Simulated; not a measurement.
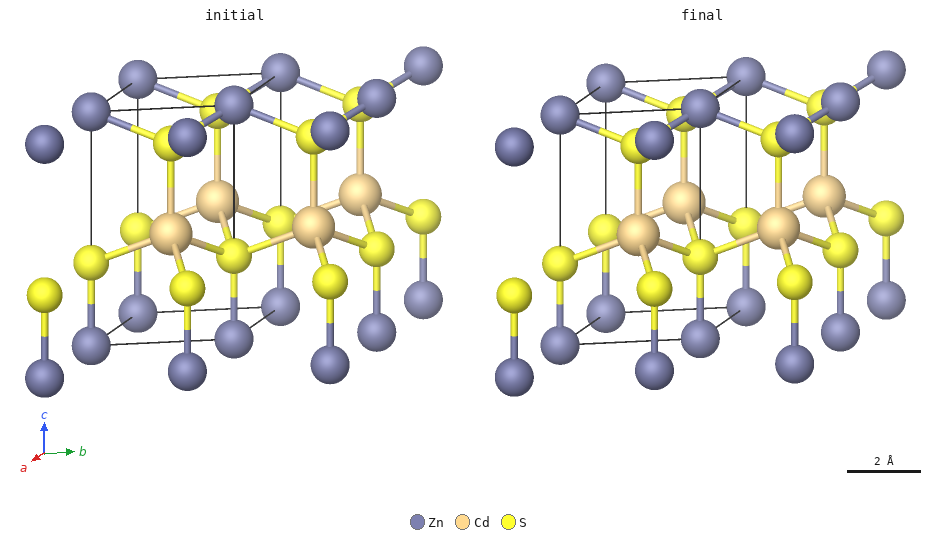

The structure of solid ZnCdS₂ (built on the database structure type) before (left) and after (right) a relaxation, at one scale.

Style: ball-and-stick. Shown: the cell of the calculation, repeated 2 × 2 × 1 with one cell outlined, slightly off an axis.

Method: DFT, PBEsol, plane waves, PAW.

Input file:
```yaml
crystal:
  lattice:
    - [4.0066563536, 0.0, 0.0]
    - [-2.0033281768, 3.4698661865, 0.0]
    - [0.0, 0.0, 6.6228299196]
  atoms:
    - { symbol: Zn, position: [0.0, 0.0, 0.9998803235] }
    - { symbol: Cd, position: [0.3333333333, 0.6666666667, 0.5056850398] }
    - { symbol: S, position: [0.3333333333, 0.6666666667, 0.8915574063] }
    - { symbol: S, position: [0.0, 0.0, 0.3548772303] }
kpoints:
  mp_grid: { grid: [6, 6, 4] }
hamiltonian:
  xc: pbesol
scf:
  occupations: { method: fermi_dirac, width: 0.02 }
relax:
  f_tol: 0.005
  cell: {}
```

Launched with:
```bash
dft run input.yaml --threads 2 --pin off --max-ram 2211MiB --backend cpu --events-out ev --progress --plain --runs-dir out
```

> Summarise the run.

Over 3 accepted moves (4 points after the start) the energy falls by 11.7 meV per atom. The largest force component goes from 0.036 to 0.0048 eV/Å. The pressure goes from −3.12 to 0.00 GPa. The SCF was repeated once at an unchanged geometry on a basis and grid sized afresh for the cell, which shifted the energy by 0.3 meV per atom at most. The largest move relative to the cell is that of Cd2, 0.007 Å along +c. By element the largest moves are Cd 0.007 Å, S 0.005 Å, Zn 0.005 Å. Cell: a = b 4.007 → 3.935 Å (−1.8 %), c 6.623 → 6.519 Å (−1.6 %). Volume −5.0 %. Near-neighbour distances that change, for instance: Cd2–S3 2.556 → 2.510 Å, Zn1–S3 2.422 → 2.377 Å, Cd2–S4 2.520 → 2.481 Å, Zn1–S4 2.351 → 2.314 Å. The space group stays P3m1 (No. 156).

Time and hardware: the PBEsol relaxation behind this (4 atoms in its input) took 11 s of wall time on 2 threads of Arm Neoverse V2, with a peak memory of 0.35 GiB. The host was shared, so the time is rough. The program was a development build.
